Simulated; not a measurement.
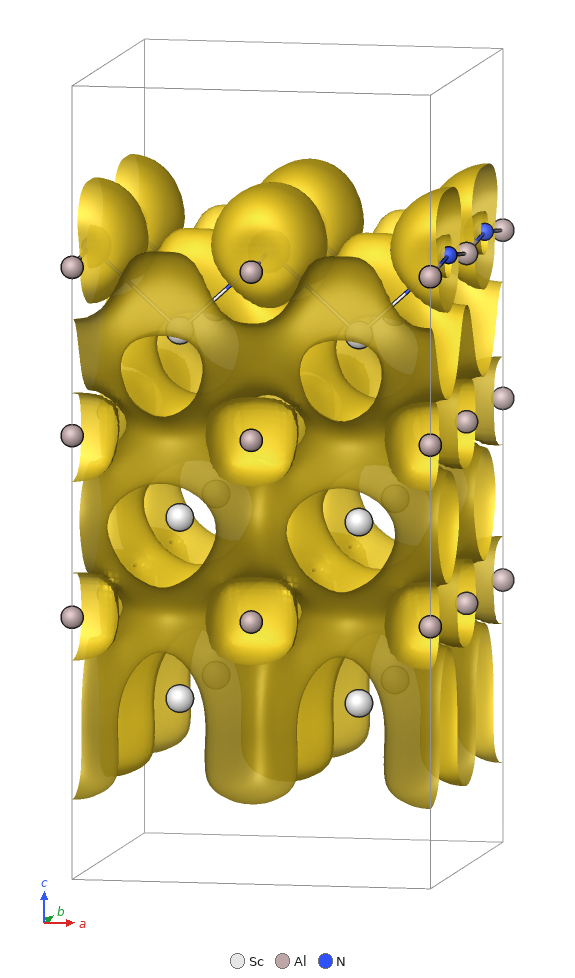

The picture shows: Sc3Al3N (slab). Isosurface of the electron localisation function at 0.6 (yellow), seen slightly off an axis. Core shells and regions of very low density are left out. Sticks mark near contacts.

Relaxed with some atoms or directions held in place (force components of up to 0.3 eV/Å remain); computed without spin polarisation.

Method: DFT PBE, scalar-relativistic, plane waves, PAW.

```
CELL_PARAMETERS angstrom
3.37910 0.00000 0.00000
0.00000 3.37910 0.00000
0.00000 0.00000 27.44775
ATOMIC_POSITIONS crystal
Sc 0.50000 0.50000 0.30968
Al 0.00000 0.00000 0.37123
Sc 0.50000 0.50000 0.43279
Al 0.00000 0.00000 0.49465
Sc 0.50000 0.50000 0.55994
Al 0.00000 0.00000 0.60899
N 0.00000 0.50000 0.61581
```

Question: Describe the localisation domains.

Answer: At this value the surface marks out one region on N in which the atom's valence shell and bonds are merged and sheets that run through the cell in two directions, counted in one cell of 7 atoms. Counts are for one cell; the picture repeats the cell along the surface. Profiles from the grid: Al–N (1.70 Å): the ELF peaks at about 0.85 in the valence shell of N, 0.8 Å from its nucleus, and is about 0.85 at the midpoint. Sc–N (2.28 Å): the ELF peaks at about 0.80 in the valence shell of N, 0.7 Å from its nucleus, and is about 0.20 at the midpoint (no shared electron pair shows on this line).

Timing: the PBE relaxation behind this (7 atoms in its input) needed 3.4 min (wall time) on 2 threads of Intel Xeon at 2.5 GHz (Skylake/Cascade Lake), with a peak memory of 0.64 GiB. Launch command: `dft run input.yaml --threads 2 --pin off --max-ram 5120MiB --backend cpu --events-out ev --progress --plain --runs-dir out`. The host was shared, and the program was a development build.
